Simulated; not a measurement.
# Two runs on SrVO₃

System: SrVO₃ (Pm-3m, 5 atoms in the cell).
Method of run A: Kohn-Sham DFT of a periodic cell, BLYP, built-in PAW, spin-polarised.

The structure derives from an entry of the Crystallography Open Database. Text and figures count atoms from 1; the logs count them from 0 in places.

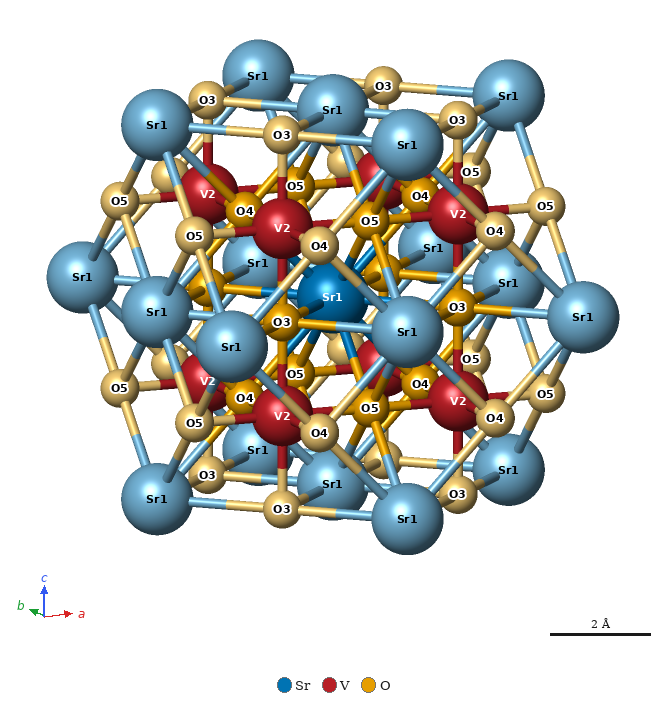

**Figure 1.** The structure as given in the input (ball-and-stick view of the cell of the calculation, seen slightly off an axis; neighbours outside the cell are drawn fainter; atoms are numbered from 1 in the order of the input).

### The input, run A
```yaml
crystal:
  lattice:
    - [3.8409, 0.0, 0.0]
    - [0.0, 3.8409, 0.0]
    - [0.0, 0.0, 3.8409]
  atoms:
    - { symbol: Sr, position: [0.5, 0.5, 0.5] }
    - { symbol: V, position: [0.0, 0.0, 0.0], spin: 2.0 }
    - { symbol: O, position: [0.0, 0.0, 0.5] }
    - { symbol: O, position: [0.0, 0.5, 0.0] }
    - { symbol: O, position: [0.5, 0.0, 0.0] }
hamiltonian:
  xc: blyp
  pseudopotentials: { kind: paw }
magnetization:
  spin_polarized: true
kpoints:
  mp_grid: { grid: [7, 7, 7] }
scf:
  occupations: { method: fermi_dirac, width: 0.05 }
output:
  forces: true
  stress: true
relax:
  f_tol: 0.01
  max_steps: 40
  cell: { stress_tol: 0.05 }
```

Command:
```bash
dft run input.yaml --threads 2 --pin off --max-ram 5120MiB --backend cpu --events-out ev --progress --plain --runs-dir out
```

Hardware: 2 threads of Intel Xeon @ 2.50GHz (Skylake/Cascade Lake), 189 GiB of memory available, shared host.

### Output, shortened to warnings, some set-up lines, iterations and results (run A)
```
WARN: the starting moments were not kept: the SCF closed with an absolute magnetisation of 2.4e-6 μB, where they sum to 2 μB in size (1 site). That is at most 0.1 of that sum. Measured as dr2_m measures the in/out step, that magnetisation stands 4.0e-12 eV from none, at or under the dr2_threshold of 1.0e-7 eV: it is no larger than a step whose dr2_m would equal this threshold. The system may hold …
Basis set: ecut = 420 eV, 1141 PW (Γ), exchange–correlation on 54×54×54 points (8 copies of the dense FFT grid, shifted against one another)
Symmetry: 48 space group operations
k-points: 20 of 343
Initial density: superposition of atomic densities (chi_scale 0.1, normalization cell, long waves kept (reshape's long-wave potential 0.00 eV rms))
[...]
SCF iter   1: F=—  HF=-8190.794354 eV  |F-HF|=—  |Δ(HF+E_count)|=         —  Δρ=4.37e-2 (↑4.37e-2 ↓3.13e-2)  dr2=1.83e0  dr2_m=3.80e-1  M=1.000 μB ∫|m|=1.364 μB  β_m=0.30  …
SCF iter   2: F=—  HF=-8190.298272 eV  |F-HF|=—  |Δ(HF+E_count)|=   4.96e-1  Δρ=2.87e-2 (↑2.87e-2 ↓2.39e-2)  dr2=8.39e-1  dr2_m=1.88e-1  M=1.000 μB ∫|m|=1.329 μB  β_m=0.55  …
SCF iter   3: F=—  HF=-8190.239643 eV  |F-HF|=—  |Δ(HF+E_count)|=   5.86e-2  Δρ=1.18e-2 (↑8.02e-3 ↓1.18e-2)  dr2=1.25e-1  dr2_m=2.84e-2  M=0.957 μB ∫|m|=1.156 μB  β_m=0.74  …
SCF iter   4: F=—  HF=-8190.602295 eV  |F-HF|=—  |Δ(HF+E_count)|=         —  Δρ=3.64e-2 (↑3.64e-2 ↓3.62e-2)  dr2=1.47e-2  dr2_m=6.81e-1  M=0.088 μB ∫|m|=0.169 μB  β_m=1.00  …
SCF iter   5: F=—  HF=-8190.411819 eV  |F-HF|=—  |Δ(HF+E_count)|=   1.90e-1  Δρ=3.30e-3 (↑2.94e-3 ↓3.30e-3)  dr2=3.79e-3  dr2_m=4.01e-3  M=0.062 μB ∫|m|=0.085 μB  β_m=0.74  …
[... 73 lines ...]
SCF iter   5: F=—  HF=-8190.476381 eV  |F-HF|=—  |Δ(HF+E_count)|=  4.64e-11  Δρ=1.28e-7 (↑8.54e-8 ↓1.28e-7)  dr2=1.13e-11  dr2_m=1.93e-12  M=-0.000 μB ∫|m|=0.000 μB  β_m=0.89 …
SCF iter   6: F=—  HF=-8190.476381 eV  |F-HF|=—  |Δ(HF+E_count)|=  2.55e-11  Δρ=7.94e-8 (↑2.11e-8 ↓7.94e-8)  dr2=4.71e-12  dr2_m=7.97e-13  M=-0.000 μB ∫|m|=0.000 μB  β_m=0.94 …
SCF iter   7: F=-8190.476381 eV  HF=-8190.476381 eV  |F-HF|=4.55e-12  |Δ(HF+E_count)|=  1.00e-11  Δρ=5.77e-8 (↑5.77e-8 ↓4.91e-8)  dr2=5.56e-12  dr2_m=2.11e-14  M=-0.000 μB …
SCF 7 converged in 7 iterations: F = -8190.476381 eV  dr2 = 5.56e-12
relax step   7: F+E_penalty+E_count = -8190.47638094 eV  Δ(F+E_penalty+E_count) = -4.789e-4 eV  max|allowed force component| = 3.724e-30 eV/Å  Δτ_max = 0.0000 Å  P = +0.025 …
basis re-selected at this cell: Δ(F+E_penalty+E_count) = -4.789e-4 eV, ΔP = +0.007 GPa vs the last step (what re-selecting the basis moved, of the pressure what is left beyond the Pulay correction that the steps carried, after the strain that the cell walked since its last selection, with what the …
SCF converged after 7 iterations
Magnetization: -0.0000 μB (20.5000 up, 20.5000 down)
Absolute magnetization: 0.0000 μB (∫|ρ↑−ρ↓|, with the PAW one-centre terms)
Spin contamination: 0.0000 ħ² per cell (⟨S²⟩ above its minimum at these occupations)
Per-site moments (μB) at R_I (Å): [(2.2664984098519116e-10, 1.1370072395202282), (-5.08230170528724e-7, 0.8039855293229505), (1.972126353553342e-8, 0.8039855293229505), (1.9721263607256266e-8, 0.8039855293229505), (1.9721263413008993e-8, 0.8039855293229505)]
Free energy (F): -8190.476381 eV
Harris-Foulkes:  -8190.476381 eV  (|F-HF|=4.55e-12)
Internal energy: -8190.464159 eV  (E = F + TS)
E sigma→0 (E₀):  -8190.470270 eV
Entropy (-TS):   -0.012222 eV (-2.444 meV/atom)
Fermi energy:    12.016801 eV
--- Per-component energies (eV) ---
  E_band       = -232.172615
  E_kinetic    = 1108.367580
  E_local      = -2711.572185  (includes V_loc(G=0)·N_el)
  E_nonlocal   = 298.936020
  E_hartree    = 1008.653715
  E_xc         = -521.787961
  E_vxc        = -603.674633  (∫ρ·V_xc dr)
  E_paw        = -4309.742086  (= ΣΔE_a)
  E_vpaw       = -341.544711  (= ΣTr[D̂ρ^β])
  E_aug_tail   = 0.007903  (compensation charges beyond the density's cutoff)
  E_ewald      = -3063.426154
  E_core_change = 0.099009  (= ΣΔE_core)
  E_smearing   = -0.012222  (= −TS)
  E_closure    = -0.000000  (closes the sum)
  Σ components = -8190.476381   (vs F -8190.476381, Δ=0.00e0)
--- Forces (eV/Å), atoms counted from 1 ---
  atom   1  Sr     0.00000000     0.00000000     0.00000000
  atom   2  V     -0.00000000     0.00000000     0.00000000
  atom   3  O      0.00000000     0.00000000    -0.00000000
  atom   4  O     -0.00000000     0.00000000     0.00000000
  atom   5  O     -0.00000000    -0.00000000    -0.00000000
  max |Σ_I F_I| component: 5.05e-30 eV/Å
--- Stress (GPa, compression-positive) ---
        0.024983      -0.000000       0.000000
       -0.000000       0.024983      -0.000000
        0.000000      -0.000000       0.024983
  P = ⅓ Tr σ = 0.0250 GPa (0.250 kbar)
[...]
```

For run B the input was changed thus:
```diff
-  xc: blyp
+  xc: pbesol
```

What does this change do to the results?

The total energies belong to different methods, so their difference says nothing on which is more stable or more accurate. The volume per atom goes from 11.85 to 11.05 Å³. The functional changes from BLYP to PBEsol. The SCF takes 56 iterations over all geometry steps against 69.

### Output, shortened to warnings, some set-up lines, iterations and results (run B)
```
WARN: the starting moments were not kept: the SCF closed with an absolute magnetisation of 1.8e-5 μB, where they sum to 2 μB in size (1 site). That is at most 0.1 of that sum. Measured as dr2_m measures the in/out step, that magnetisation stands 2.5e-10 eV from none, at or under the dr2_threshold of 1.0e-7 eV: it is no larger than a step whose dr2_m would equal this threshold. The system may hold …
Basis set: ecut = 420 eV, 1141 PW (Γ), exchange–correlation on 54×54×54 points (8 copies of the dense FFT grid, shifted against one another)
Symmetry: 48 space group operations
k-points: 20 of 343
Initial density: superposition of atomic densities (chi_scale 0.1, normalization cell, long waves kept (reshape's long-wave potential 0.00 eV rms))
[...]
SCF iter   1: F=—  HF=-8067.092440 eV  |F-HF|=—  |Δ(HF+E_count)|=         —  Δρ=4.71e-2 (↑4.71e-2 ↓2.89e-2)  dr2=1.63e0  dr2_m=4.09e-1  M=1.000 μB ∫|m|=1.374 μB  β_m=0.30  …
SCF iter   2: F=—  HF=-8066.631206 eV  |F-HF|=—  |Δ(HF+E_count)|=   4.61e-1  Δρ=3.17e-2 (↑3.17e-2 ↓2.28e-2)  dr2=8.75e-1  dr2_m=2.04e-1  M=1.000 μB ∫|m|=1.337 μB  β_m=0.63  …
SCF iter   3: F=—  HF=-8066.553463 eV  |F-HF|=—  |Δ(HF+E_count)|=   7.77e-2  Δρ=1.07e-2 (↑6.52e-3 ↓1.07e-2)  dr2=7.31e-2  dr2_m=2.65e-2  M=0.898 μB ∫|m|=1.103 μB  β_m=0.81  …
SCF iter   4: F=—  HF=-8066.870463 eV  |F-HF|=—  |Δ(HF+E_count)|=         —  Δρ=3.28e-2 (↑3.28e-2 ↓3.27e-2)  dr2=1.07e-2  dr2_m=5.54e-1  M=0.086 μB ∫|m|=0.179 μB  β_m=1.00  …
SCF iter   5: F=—  HF=-8066.716530 eV  |F-HF|=—  |Δ(HF+E_count)|=   1.54e-1  Δρ=3.41e-3 (↑3.41e-3 ↓2.58e-3)  dr2=3.05e-3  dr2_m=3.69e-3  M=0.057 μB ∫|m|=0.089 μB  β_m=0.81  …
[... 58 lines ...]
SCF iter   6: F=—  HF=-8066.738055 eV  |F-HF|=—  |Δ(HF+E_count)|=  9.09e-12  Δρ=5.31e-7 (↑5.31e-7 ↓5.29e-7)  dr2=4.76e-10  dr2_m=5.11e-16  M=0.000 μB ∫|m|=0.000 μB  β_m=0.71  …
SCF iter   7: F=—  HF=-8066.738055 eV  |F-HF|=—  |Δ(HF+E_count)|=  6.00e-11  Δρ=3.52e-7 (↑3.52e-7 ↓3.51e-7)  dr2=2.13e-10  dr2_m=2.09e-16  M=0.000 μB ∫|m|=0.000 μB  β_m=0.68  …
SCF iter   8: F=-8066.738055 eV  HF=-8066.738055 eV  |F-HF|=1.27e-11  |Δ(HF+E_count)|=  4.27e-11  Δρ=1.09e-7 (↑1.09e-7 ↓1.08e-7)  dr2=2.05e-11  dr2_m=6.72e-17  M=0.000 μB …
SCF 6 converged in 8 iterations: F = -8066.738055 eV  dr2 = 2.05e-11
relax step   6: F+E_penalty+E_count = -8066.73805486 eV  Δ(F+E_penalty+E_count) = -9.475e-9 eV  max|allowed force component| = 6.416e-30 eV/Å  Δτ_max = 0.0000 Å  P = -0.003 …
basis re-selected at this cell: Δ(F+E_penalty+E_count) = -9.475e-9 eV, ΔP = -0.002 GPa vs the last step (what re-selecting the basis moved, of the pressure what is left beyond the Pulay correction that the steps carried, after the strain that the cell walked since its last selection, with what the …
SCF converged after 8 iterations
Magnetization: 0.0000 μB (20.5000 up, 20.5000 down)
Absolute magnetization: 0.0000 μB (∫|ρ↑−ρ↓|, with the PAW one-centre terms)
Spin contamination: 0.0000 ħ² per cell (⟨S²⟩ above its minimum at these occupations)
Per-site moments (μB) at R_I (Å): [(-1.0843037690122445e-10, 1.1110035716265063), (1.4231253163259583e-8, 0.7855981594195768), (-4.841724210805637e-10, 0.7855981594195768), (-4.841721572090248e-10, 0.7855981594195768), (-4.841722889108224e-10, 0.7855981594195768)]
Free energy (F): -8066.738055 eV
Harris-Foulkes:  -8066.738055 eV  (|F-HF|=1.27e-11)
Internal energy: -8066.726542 eV  (E = F + TS)
E sigma→0 (E₀):  -8066.732299 eV
Entropy (-TS):   -0.011513 eV (-2.303 meV/atom)
Fermi energy:    12.721697 eV
--- Per-component energies (eV) ---
  E_band       = -209.195522
  E_kinetic    = 1110.424743
  E_local      = -2601.069200  (includes V_loc(G=0)·N_el)
  E_nonlocal   = 299.130171
  E_hartree    = 967.163884
  E_xc         = -523.072751
  E_vxc        = -611.455227  (∫ρ·V_xc dr)
  E_paw        = -4184.573529  (= ΣΔE_a)
  E_vpaw       = -340.561535  (= ΣTr[D̂ρ^β])
  E_aug_tail   = 0.007628  (compensation charges beyond the density's cutoff)
  E_ewald      = -3135.127378
  E_core_change = 0.389890  (= ΣΔE_core)
  E_smearing   = -0.011513  (= −TS)
  E_closure    = -0.000000  (closes the sum)
  Σ components = -8066.738055   (vs F -8066.738055, Δ=0.00e0)
--- Forces (eV/Å), atoms counted from 1 ---
  atom   1  Sr    -0.00000000    -0.00000000     0.00000000
  atom   2  V      0.00000000     0.00000000     0.00000000
  atom   3  O      0.00000000     0.00000000    -0.00000000
  atom   4  O      0.00000000     0.00000000    -0.00000000
  atom   5  O     -0.00000000    -0.00000000     0.00000000
  max |Σ_I F_I| component: 9.99e-30 eV/Å
--- Stress (GPa, compression-positive) ---
       -0.002831       0.000000       0.000000
        0.000000      -0.002831       0.000000
        0.000000       0.000000      -0.002831
  P = ⅓ Tr σ = -0.0028 GPa (-0.028 kbar)
[...]
```

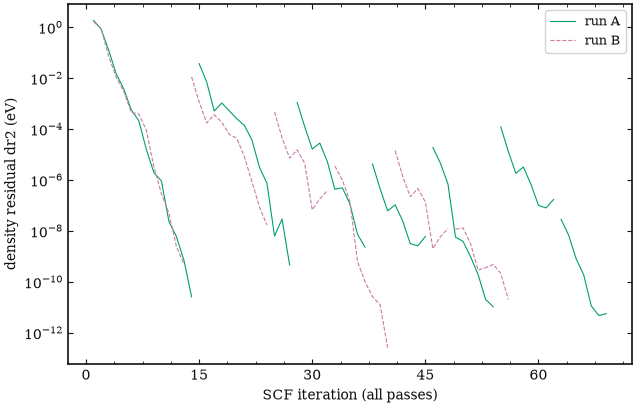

**Figure 2.** Convergence of the two runs: density residual dr2 against the SCF iteration. A break in a curve parts two SCF passes. Run A takes 69 iterations in all, and run B takes 56.

### The two runs side by side

```csv
quantity,run A,run B
outcome,converged,converged
free energy per atom (eV),−1638.0953,−1613.3476
"energy per atom, smearing taken to zero (eV)",−1638.0941,−1613.3465
net moment of the cell (μB),0.00,0.00
absolute moment of the cell (μB),0.00,0.00
pressure (GPa),0.02,0.00
volume per atom (Å³),11.85,11.05
largest force (eV/Å),0.000,0.000
SCF iterations,69,56
irreducible k-points,20,20
wall time (shared host),43 s,38 s
```

For both runs: Warnings: starting moments were lost or changed. For run A: Points of doubt noted for this run: forces on files of another functional.
